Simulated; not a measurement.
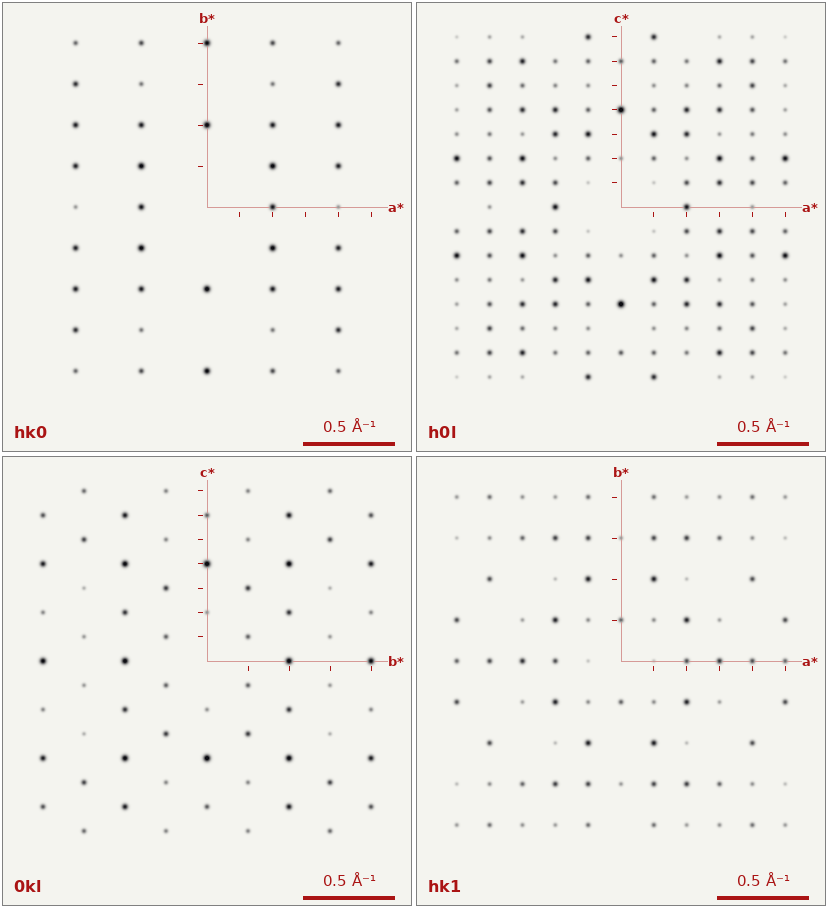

Simulated precession-type sections (X-rays; kinematic intensities, B = 0.5 Å²). The ticks mark integer indices of the conventional cell.

The compound is MgB4. Structure: coordinates from a relaxation with DFT PBE, scalar-relativistic, plane waves, PAW.

### What cell do the layers give?

a* = 0.182, b* = 0.227, c* = 0.135 Å⁻¹; the cell is orthorhombic with a = 5.49 Å, b = 4.40 Å, c = 7.42 Å.

### Which reflection conditions do the layers show?

Reflections are present only under these conditions. hkl: no condition; hk0: h = 2n; h0l: no condition; 0kl: k + l = 2n; h00: h = 2n; 0k0: k = 2n; 00l: l = 2n. The lattice is primitive (P). A few very weak reflections are below the display threshold.

### Which space groups fit?

The intensities have Laue symmetry mmm (the hk0 layer shows 2mm, hk1 shows 2mm). With these conditions the candidates are Pn2_1a (No. 33), Pnma (No. 62) (symbols for these axes; some are non-standard settings). Diffraction geometry alone does not choose among them; the structure has Pnma.

The PBE cell relaxation behind this (20 atoms in its input) took 5.6 min on one thread of Arm Neoverse V2, with a peak memory of 1 GiB. Command: `dft run input.yaml --threads 1 --pin off --max-ram 2560MiB --backend cpu --events-out ev --progress --plain --runs-dir out`. The host was shared with other jobs. The program was a development build.
